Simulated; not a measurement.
Given this structure:

```xyz
2
Lattice="2.8086 0.0000 0.0000 0.0000 2.8086 0.0000 0.0000 0.0000 3.8124" Properties=species:S:1:pos:R:3 pbc="T T T"
Nb    0.0000    0.0000    0.0000
Rh    1.4043    1.4043    1.9062
```

Interpret the file: composition, symmetry and coordination.

Chemical formula NbRh. The lattice is primitive tetragonal and the space group P4/mmm (No. 123). The prototype is CuAu (L1₀) type. One cell contains 1 Nb, 1 Rh, 2 atoms in all. The neighbours of Nb are eight Rh and four Nb in a cuboctahedral arrangement (2.75 Å to Rh, 2.81 Å to Nb). Rh is linked to eight Nb and four Rh in a cuboctahedral arrangement (2.75 Å to Nb, 2.81 Å to Rh). The bonds build a three-dimensional framework.

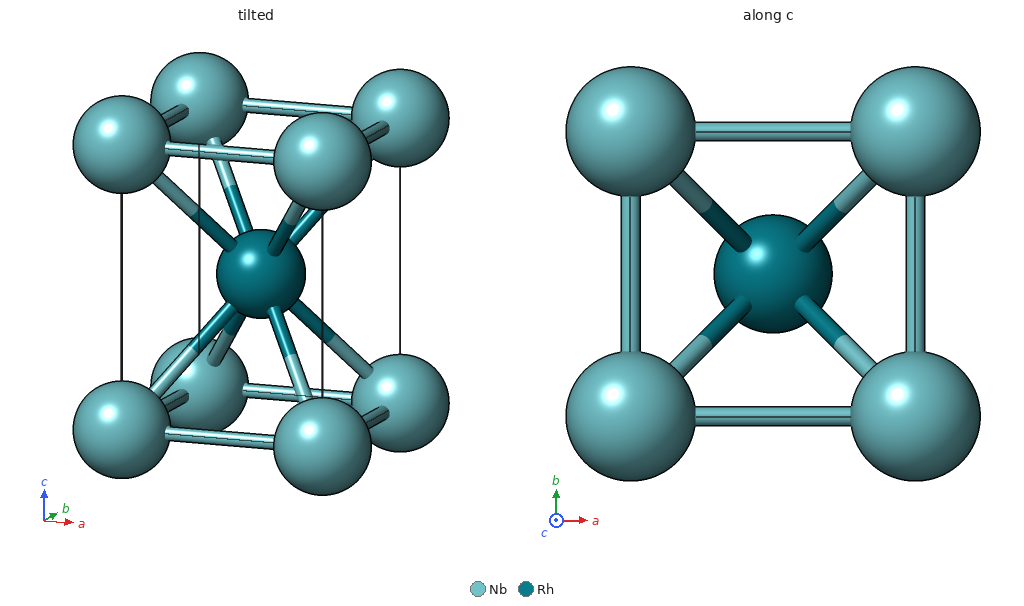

This ball-and-stick model is shown slightly off an axis and along the c axis. The outline marks the conventional unit cell. Colours: niobium teal, rhodium blue.

The structure comes from a structure as deposited in the Crystallography Open Database. Earlier steps of the study may have refined or changed the cell and positions. It went into a calculation with the program.

The LDA phonon run behind this took 78 s of wall time on one thread of Arm Neoverse V2, with a peak memory of 0.98 GiB. Launch command: `dft run input.yaml --threads 1 --pin off --max-ram 3072MiB --backend cpu --events-out ev --progress --plain --runs-dir out`. The host was shared with other jobs. The program was a development build.
